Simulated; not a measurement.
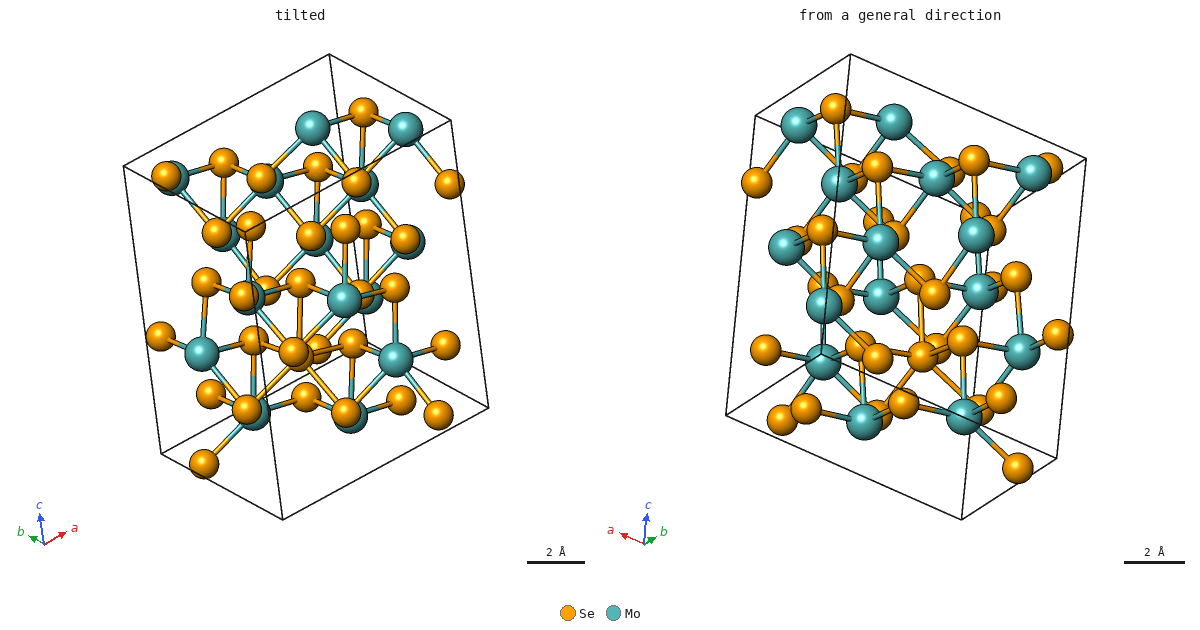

We look at a ball-and-stick model of the crystal slightly off an axis and from a general direction. One supercell is outlined, and atoms on its boundary appear in each equivalent place. The host is MoSe2, in a cell of 39 sites, and the cell carries a charge of -1.

### What imperfection does the supercell contain?

Selenium on a molybdenum site (an antisite). It is bonded to six Se in a trigonal prismatic arrangement at about 2.6 Å. Some metal-metal contacts may not be counted.

Computational set-up: DFT PBE, scalar-relativistic, plane waves, PAW, wavefunction cutoff 420 eV, Brillouin-zone sampling on a 2×2×2 mesh, Gaussian smearing of 0.01 eV, collinear spins.

### Does a spin moment come with the defect?

Yes, a net moment of 1.0 μB per cell in this solution.

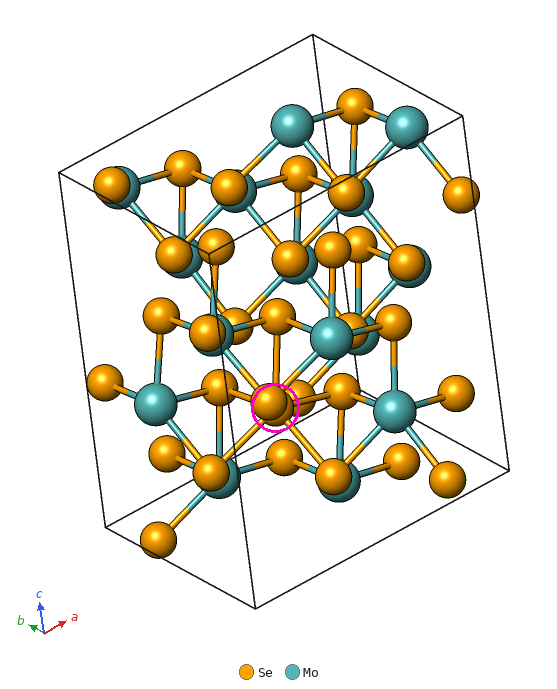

The same cell with a ring at the defect's site.

The atoms were relaxed in the host's cell with the program, DFT PBE, scalar-relativistic, plane waves, PAW.

Timing: the PBE relaxation behind this (39 atoms in its input) took 5.9 min of wall time on 4 threads of AMD EPYC 7B13 (Zen 3), with a peak memory of 5.9 GiB. The machine was shared with other jobs. The program was a development build.
